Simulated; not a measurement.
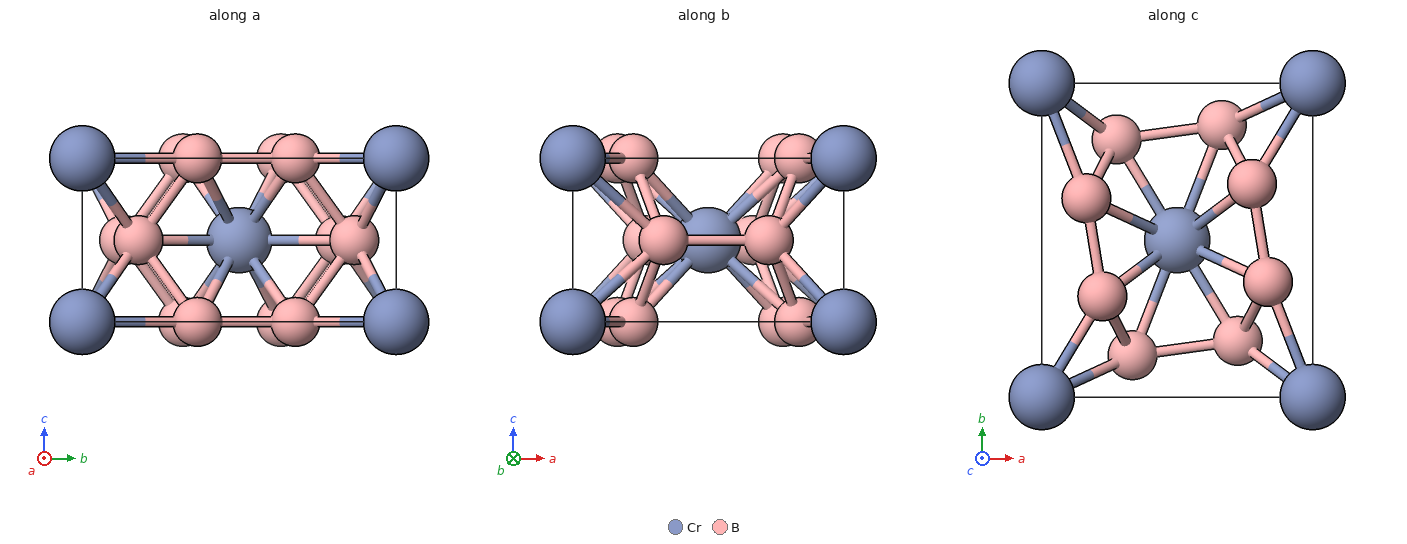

Crystal structure, ball-and-stick style, seen along the a axis, along the b axis and along the c axis. The lines enclose the conventional unit cell; boundary atoms appear with their images.

Cell constants: a = 4.720 Å, b = 5.469 Å, c = 2.850 Å, α = 90.00°, β = 90.00°, γ = 90.00°.

Bonds shown: B–B up to 1.95 Å, B–Cr up to 2.65 Å (cut-off distances).

The composition is CrB4.

Question: Name the space group.

Answer: Pnnm (No. 58), with Cr on 2a, B on 4g and B on 4g.

Question: What is Cr bonded to?

Answer: Each Cr has twelve B at about 2.0 to 2.3 Å. Some metal-metal contacts may not be counted.

Question: What extended units do the bonds make?

Answer: The bonds build a three-dimensional framework.

The starting point was a structure listed in the Materials Project. The picture shows the end point of a geometry optimisation with the program, DFT PBE, scalar-relativistic, plane waves, PAW.

Timing: the PBE cell relaxation behind this (10 atoms in its input) needed 4.8 min (wall time) on one thread of Arm Neoverse V2, with a peak memory of 0.72 GiB. The host was shared, so the time is rough. The program was a development build.
